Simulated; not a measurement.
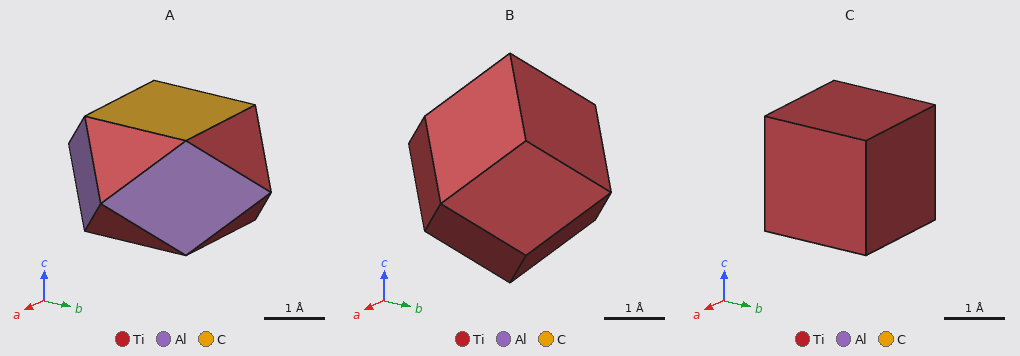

Computed Voronoi cells of the 3 sites of this structure, drawn to one scale and in one orientation; each face has the colour of the neighbour behind it.

Ti3AlC, space group Pm-3m (No. 221), a = 4.141 Å, b = 4.141 Å, c = 4.141 Å, α = 90.00°, β = 90.00°, γ = 90.00°

```tsv
site	Wyckoff	x	y	z
Ti	3c	0.5000	0.5000	0.0000
Al	1a	0.0000	0.0000	0.0000
C	1b	0.5000	0.5000	0.5000
```

Origin: the end point of a relaxation with DFT PBEsol, scalar-relativistic, plane waves, PAW.

Which cell belongs to which site?

A is Ti (14 faces above 1 % of the solid angle, 14.8 Å³, facing C 33 %, Ti 33 %, Al 33 %); B is Al (12 faces above 1 % of the solid angle, 17.7 Å³, facing only Ti); C is C (6 faces above 1 % of the solid angle, 8.9 Å³, facing only Ti).
